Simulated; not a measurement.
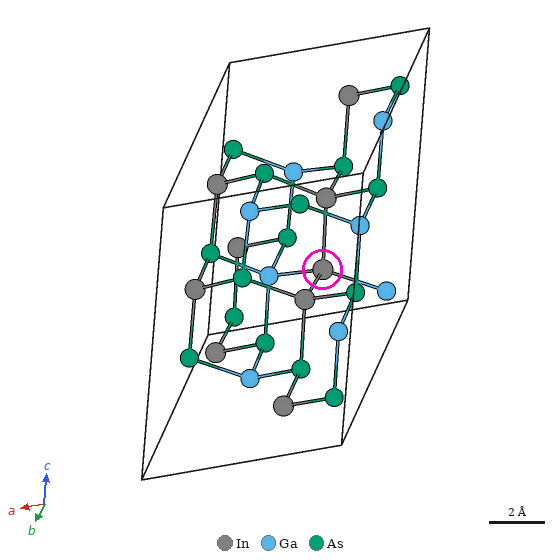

Crystal structure, ball-and-stick style, seen from a general direction. The wireframe shows the supercell. The host is InGaAs2, in a cell of 32 sites, and the cell is neutral. A ring marks the defect's site.

Spot the defect.

Indium on an arsenic site (an antisite). It is bonded to two In and two Ga in a distorted tetrahedral arrangement (about 2.8 Å to In, 2.6 Å to Ga).

The atoms were relaxed in the host's cell with the program, DFT PBE, scalar-relativistic, plane waves, PAW.

Timing: the PBE relaxation behind this (32 atoms in its input) needed 12 min of wall time on 4 threads of Arm Neoverse V2, with a peak memory of 4.7 GiB. The machine was shared, and the program was a development build.
